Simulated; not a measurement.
# What a change does: single-point calculation on Br

System: Br (P4/mmm, 3 atoms in the cell).
Method of run A: DFT PBE+D3(BJ), scalar-relativistic, plane waves, PAW, no spin polarisation.

The structure derives from a Materials Project entry. Text and figures count atoms from 1; the logs count them from 0 in places.

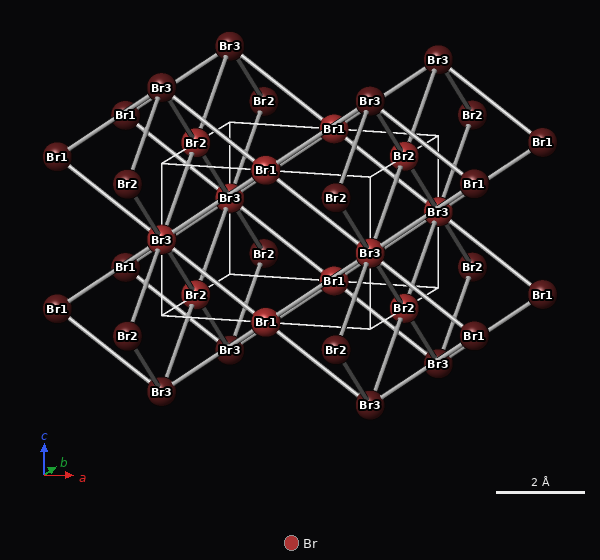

**Figure 1.** The structure as given in the input (ball-and-stick view of the cell of the calculation, seen slightly off an axis; neighbours outside the cell are drawn fainter; atoms are numbered from 1 in the order of the input). Near neighbours in the crystal (not all of them lie inside the picture): Br has 4 Br at 3.08 Å; Br has 8 Br at 3.08 Å.

## Input, run A
```yaml
crystal:
  lattice:
    - [5.0300985932, 0.0, 0.0]
    - [0.0, 5.0300985932, 0.0]
    - [0.0, 0.0, 3.5562797054]
  atoms:
    - { symbol: Br, position: [0.5, 0.0, 0.0] }
    - { symbol: Br, position: [0.0, 0.5, 0.0] }
    - { symbol: Br, position: [0.0, 0.0, 0.5] }
basis:
  ecutwfc: 420
kpoints:
  mp_grid: { grid: [12, 12, 12] }
hamiltonian:
  xc: pbe
  dispersion: d3bj
scf:
  occupations: { method: gaussian, width: 0.15 }
output:
  forces: true
  stress: true
  eigenvalues: true
```

Hardware: 1 thread of an Arm (aarch64) CPU, shared host.

## Output, shortened to warnings, some set-up lines, iterations and results (run A)
```
Basis set: ecut = 420 eV, 1767 PW (Γ), exchange–correlation on 72×72×48 points (8 copies of the dense FFT grid, shifted against one another)
Symmetry: 16 space group operations
k-points: 196 of 1728
Initial density: superposition of atomic densities (neutral atoms: chi_scale 0, normalization atom), corrected by the library's trained network
[...]
SCF iter   1: F=—  HF=-8348.616917 eV  |F-HF|=—  |Δ(HF+E_count)|=         —  Δρ=2.96e-3  dr2=1.42e-2  ethr=1.77e-3  ⟨swp⟩=7.2  Hψ=17983  notcnv=0
SCF iter   2: F=—  HF=-8348.614863 eV  |F-HF|=—  |Δ(HF+E_count)|=   2.05e-3  Δρ=1.71e-3  dr2=2.33e-3  ethr=6.78e-5  ⟨swp⟩=2.7  Hψ=6748  notcnv=0
SCF iter   3: F=—  HF=-8348.614448 eV  |F-HF|=—  |Δ(HF+E_count)|=   4.15e-4  Δρ=5.76e-4  dr2=8.16e-4  ethr=1.11e-5  ⟨swp⟩=2.0  Hψ=4905  notcnv=0
SCF iter   4: F=—  HF=-8348.614333 eV  |F-HF|=—  |Δ(HF+E_count)|=   1.15e-4  Δρ=3.04e-4  dr2=1.97e-4  ethr=3.89e-6  ⟨swp⟩=1.0  Hψ=2934  notcnv=0
SCF iter   5: F=—  HF=-8348.614307 eV  |F-HF|=—  |Δ(HF+E_count)|=   2.65e-5  Δρ=6.64e-5  dr2=9.92e-6  ethr=9.40e-7  ⟨swp⟩=1.0  Hψ=2934  notcnv=0
SCF iter   6: F=—  HF=-8348.614261 eV  |F-HF|=—  |Δ(HF+E_count)|=   4.60e-5  Δρ=7.14e-6  dr2=7.83e-8  ethr=4.76e-10  ⟨swp⟩=6.2  Hψ=18566  notcnv=0
SCF iter   7: F=-8348.614261 eV  HF=-8348.614261 eV  |F-HF|=4.11e-10  |Δ(HF+E_count)|=   2.79e-8  Δρ=1.30e-6  dr2=1.35e-9  ethr=3.73e-10  ⟨swp⟩=3.0  Hψ=11219  notcnv=0
SCF 1 converged in 7 iterations: F = -8348.614261 eV  dr2 = 1.35e-9
SCF converged after 7 iterations
Free energy (F): -8348.614261 eV
Harris-Foulkes:  -8348.614261 eV  (|F-HF|=4.11e-10)
Internal energy: -8348.567704 eV  (E = F + TS)
E sigma→0 (E₀):  -8348.590982 eV
Entropy (-TS):   -0.046557 eV (-15.519 meV/atom)
Fermi energy:    2.854130 eV
--- Per-component energies (eV) ---
  E_band       = -57.622634
  E_kinetic    = 393.436898
  E_local      = -652.249679  (includes V_loc(G=0)·N_el)
  E_nonlocal   = 210.343345
  E_hartree    = 164.802413
  E_xc         = -786.999582
  E_vxc        = -302.705659  (∫ρ·V_xc dr)
  E_paw        = -6741.082230  (= ΣΔE_a)
  E_vpaw       = -36.052512  (= ΣTr[D̂ρ^β])
  E_aug_tail   = 0.000000  (compensation charges beyond the density's cutoff)
  E_ewald      = -936.100887
  E_disp       = -0.717982  (pairwise vdW)
  E_smearing   = -0.046557  (= −TS)
  E_closure    = 0.000000  (closes the sum)
  Σ components = -8348.614261   (vs F -8348.614261, Δ=0.00e0)
--- Forces (eV/Å), atoms counted from 1 ---
  atom   1  Br     0.00000000     0.00000000     0.00000000
  atom   2  Br     0.00000000    -0.00000000     0.00000000
  atom   3  Br     0.00000000     0.00000000     0.00000000
  max |Σ_I F_I| component: 1.38e-30 eV/Å
--- Stress (GPa, compression-positive) ---
       -0.850541       0.000000       0.000000
        0.000000      -0.850541       0.000000
        0.000000       0.000000      -0.385617
  P = ⅓ Tr σ = -0.6956 GPa (-6.956 kbar)
```

The input of run B differs as follows (lines with − go, lines with + come):
```diff
-    - [5.0300985932, 0.0, 0.0]
-    - [0.0, 5.0300985932, 0.0]
-    - [0.0, 0.0, 3.5562797054]
+    - [4.8680096965, 0.0, 0.0]
+    - [0.0, 4.8680096965, 0.0]
+    - [0.0, 0.0, 3.7970475633]
```

What does this change do to the results?

With the same functional and potentials, run B lies 3.8 meV per atom higher. The pressure goes from −0.70 to −0.50 GPa. The SCF takes 6 iterations against 7. The plane waves at Γ go from 1767 to 1745.

## Output, shortened to warnings, some set-up lines, iterations and results (run B)
```
Basis set: ecut = 420 eV, 1745 PW (Γ), exchange–correlation on 72×72×54 points (8 copies of the dense FFT grid, shifted against one another)
Symmetry: 16 space group operations
k-points: 196 of 1728
Initial density: superposition of atomic densities (neutral atoms: chi_scale 0, normalization atom), corrected by the library's trained network
[...]
SCF iter   1: F=—  HF=-8348.604266 eV  |F-HF|=—  |Δ(HF+E_count)|=         —  Δρ=2.21e-3  dr2=9.85e-3  ethr=1.77e-3  ⟨swp⟩=7.3  Hψ=18022  notcnv=0
SCF iter   2: F=—  HF=-8348.603212 eV  |F-HF|=—  |Δ(HF+E_count)|=   1.05e-3  Δρ=1.08e-3  dr2=1.43e-3  ethr=4.69e-5  ⟨swp⟩=2.4  Hψ=6039  notcnv=0
SCF iter   3: F=—  HF=-8348.603016 eV  |F-HF|=—  |Δ(HF+E_count)|=   1.96e-4  Δρ=5.52e-4  dr2=5.46e-4  ethr=6.81e-6  ⟨swp⟩=2.0  Hψ=4885  notcnv=0
SCF iter   4: F=—  HF=-8348.602922 eV  |F-HF|=—  |Δ(HF+E_count)|=   9.44e-5  Δρ=7.20e-5  dr2=8.96e-6  ethr=2.60e-6  ⟨swp⟩=1.0  Hψ=2939  notcnv=0
SCF iter   5: F=—  HF=-8348.602896 eV  |F-HF|=—  |Δ(HF+E_count)|=   2.63e-5  Δρ=1.64e-5  dr2=2.52e-7  ethr=4.27e-8  ⟨swp⟩=2.6  Hψ=4872  notcnv=0
SCF iter   6: F=-8348.602896 eV  HF=-8348.602896 eV  |F-HF|=8.37e-11  |Δ(HF+E_count)|=   1.94e-8  Δρ=3.10e-6  dr2=7.33e-9  ethr=4.76e-10  ⟨swp⟩=7.0  Hψ=15946  notcnv=0
SCF 1 converged in 6 iterations: F = -8348.602896 eV  dr2 = 7.33e-9
SCF converged after 6 iterations
Free energy (F): -8348.602896 eV
Harris-Foulkes:  -8348.602896 eV  (|F-HF|=8.37e-11)
Internal energy: -8348.554248 eV  (E = F + TS)
E sigma→0 (E₀):  -8348.578572 eV
Entropy (-TS):   -0.048648 eV (-16.216 meV/atom)
Fermi energy:    2.946732 eV
--- Per-component energies (eV) ---
  E_band       = -56.841980
  E_kinetic    = 393.571949
  E_local      = -644.191829  (includes V_loc(G=0)·N_el)
  E_nonlocal   = 210.397925
  E_hartree    = 161.072175
  E_xc         = -787.013171
  E_vxc        = -302.710817  (∫ρ·V_xc dr)
  E_paw        = -6741.085265  (= ΣΔE_a)
  E_vpaw       = -36.054003  (= ΣTr[D̂ρ^β])
  E_aug_tail   = 0.000000  (compensation charges beyond the density's cutoff)
  E_ewald      = -940.588910
  E_disp       = -0.717123  (pairwise vdW)
  E_smearing   = -0.048648  (= −TS)
  E_closure    = 0.000000  (closes the sum)
  Σ components = -8348.602896   (vs F -8348.602896, Δ=0.00e0)
--- Forces (eV/Å), atoms counted from 1 ---
  atom   1  Br    -0.00000000    -0.00000000     0.00000000
  atom   2  Br     0.00000000     0.00000000     0.00000000
  atom   3  Br    -0.00000000    -0.00000000     0.00000000
  max |Σ_I F_I| component: 5.92e-30 eV/Å
--- Stress (GPa, compression-positive) ---
       -0.146197       0.000000       0.000000
        0.000000      -0.146197       0.000000
        0.000000       0.000000      -1.205910
  P = ⅓ Tr σ = -0.4994 GPa (-4.994 kbar)
```

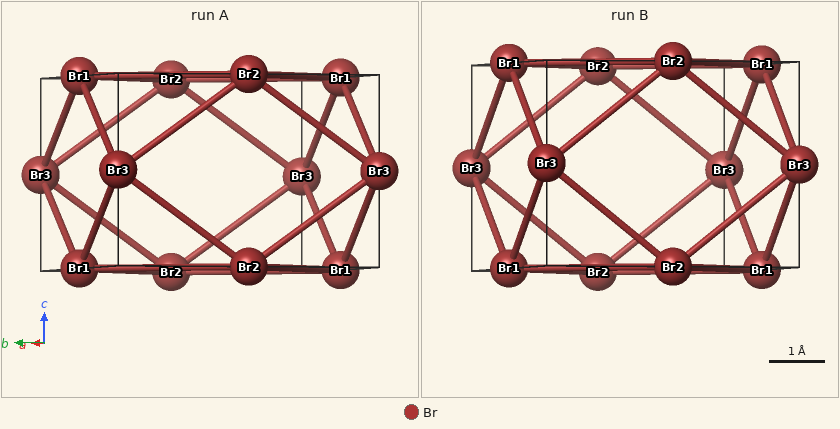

**Figure 2.** The two input geometries at one scale (ball-and-stick view of the cell of the calculation, seen at an oblique angle). The atoms keep their places relative to the cell (all moves are under 0.005 Å). The drawn cell changes at constant volume: a = b 5.030 → 4.868 Å (−3.2 %), c 3.556 → 3.797 Å (+6.8 %). Among the contacts that change: Br1–Br2 3.557 → 3.442 Å, Br1–Br3 3.080 → 3.087 Å.

## The two runs side by side

| quantity | run A | run B |
| --- | --- | --- |
| outcome | converged | converged |
| free energy per atom (eV) | −2782.8714 | −2782.8676 |
| energy per atom, smearing taken to zero (eV) | −2782.8637 | −2782.8595 |
| gap on the mesh (eV) | 0.00 | 0.00 |
| pressure (GPa) | −0.70 | −0.50 |
| largest force (eV/Å) | 0.000 | 0.000 |
| SCF iterations | 7 | 6 |
| irreducible k-points | 196 | 196 |
| plane waves at Γ | 1767 | 1745 |
| wall time (shared host) | 16 s | 14 s |

For both runs: The cell holds an odd number of electrons but the run has no spin polarisation.
